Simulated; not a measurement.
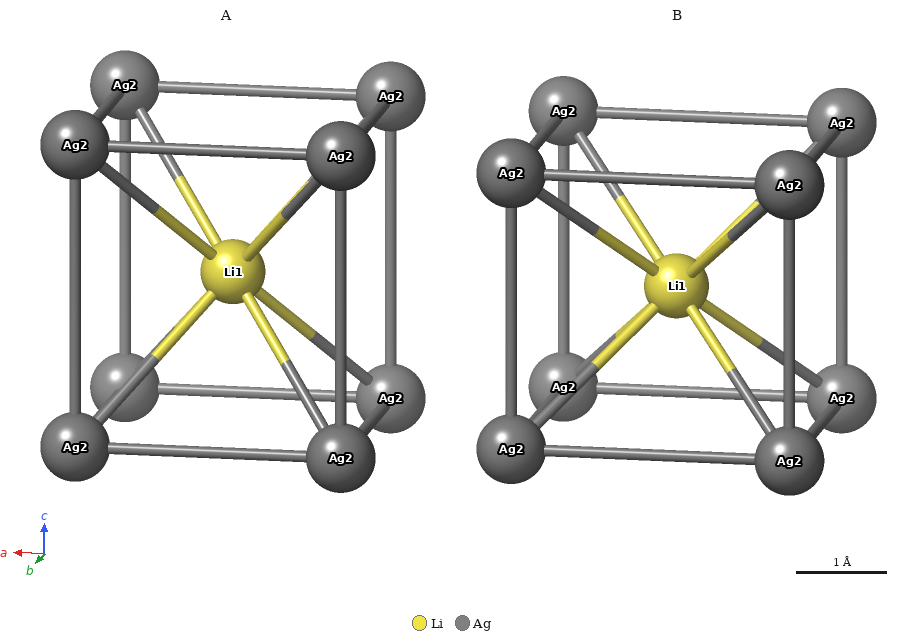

Two geometries of solid LiAg (set up in Pm-3m): one is the relaxed structure, the other was perturbed away from it. The picture is a ball-and-stick view of the cell of the calculation, seen from a free direction.

Theory: DFT PBE, scalar-relativistic, plane waves, PAW. Settings: plane-wave cutoff 420 eV; k-point mesh 14 × 14 × 14; occupations gaussian; smearing width 0.1 eV; no spin polarisation.

### Which is the distorted one, and what does the distortion cost?

Structure A is the perturbed one. Biaxial strain in the a–b plane, −4.5 %, is applied. The c axis and the atoms are relaxed. The energy changes by less than 1 meV per atom. Both are metals. The volume changes by −0.1 %, with a = b 3.180 → 3.036 Å (−4.5 %), c 3.180 → 3.481 Å (+9.5 %). The atoms keep their places relative to the cell (all moves are under 0.005 Å). Some distances before and after: Li–Li 3.180 → 3.036 to 3.481 Å, Ag–Ag 3.180 → 3.036 to 3.481 Å, Ag–Li 2.754 → 2.764 Å. The space group (tolerance 0.01 Å) goes from Pm-3m (No. 221) to P4/mmm (No. 123).

Wall time of the runs with 2 atoms in the input, where recorded: PBE single point, 3.1 s; PBE cell relaxation, 72 s. They ran on one thread (processor not recorded). This isn't a like-for-like benchmark. The program was a development build.
